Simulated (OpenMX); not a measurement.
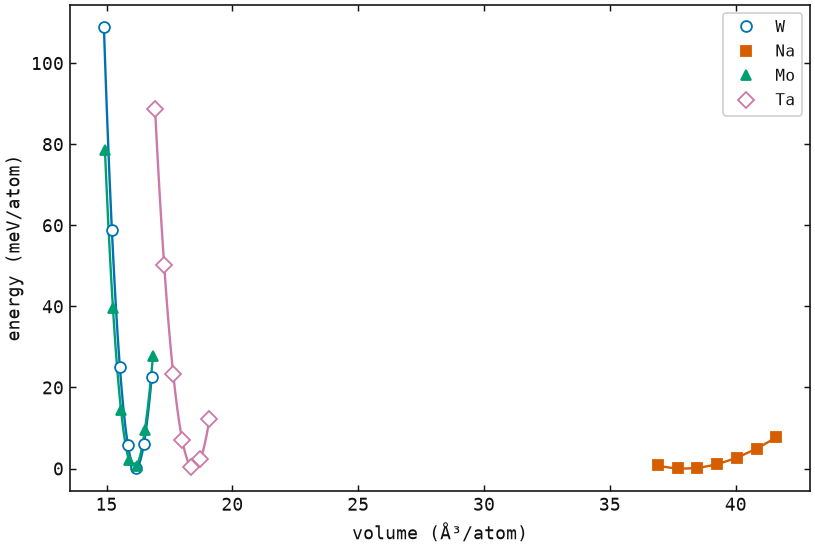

The figure shows the energy against volume, with one curve for each element, for Mo, Na, Ta and W (all in space group Im-3m (No. 229)).

Computed with OpenMX 3.8.5: DFT in numerical atomic orbitals with pseudopotentials, no spin polarisation; energies at scaled volumes of the given cell, shape and fractions fixed, counted from the fit's minimum, third-order Birch-Murnaghan fit. Level: PBE.

occupations Fermi–Dirac; smearing width 0.05 eV; potentials OpenMX 2013 PBE set.

Settings that differ: W: k mesh 13×13×13; Na: k mesh 9×9×9; Mo: k mesh 13×13×13; Ta: k mesh 11×11×11.

Tabulate the plotted points.

W:
```csv
volume (Å³/atom),energy (meV/atom)
14.90,109
15.21,59
15.53,25
15.85,6
16.16,0
16.48,6
16.80,23
```

Na:
```csv
volume (Å³/atom),energy (meV/atom)
36.90,0.79
37.69,0.03
38.47,0.17
39.26,1.15
40.04,2.72
40.83,4.94
41.61,7.76
```

Mo:
```csv
volume (Å³/atom),energy (meV/atom)
14.94,78.57
15.26,39.59
15.57,14.53
15.89,2.17
16.21,0.74
16.53,9.58
16.85,27.71
```

Ta:
```csv
volume (Å³/atom),energy (meV/atom)
16.93,88.59
17.29,50.26
17.65,23.29
18.01,7.03
18.37,0.36
18.73,2.23
19.09,12.30
```

Time and hardware: 28 of the runs behind this (PBE single point) took 31 to 90 s of wall time each (median 41 s), on one thread of various Arm Neoverse and Intel Xeon processors. Launch command of the longest: `openmx W.dat -nt 1 > W.std`. The hosts were shared, so the times are rough.
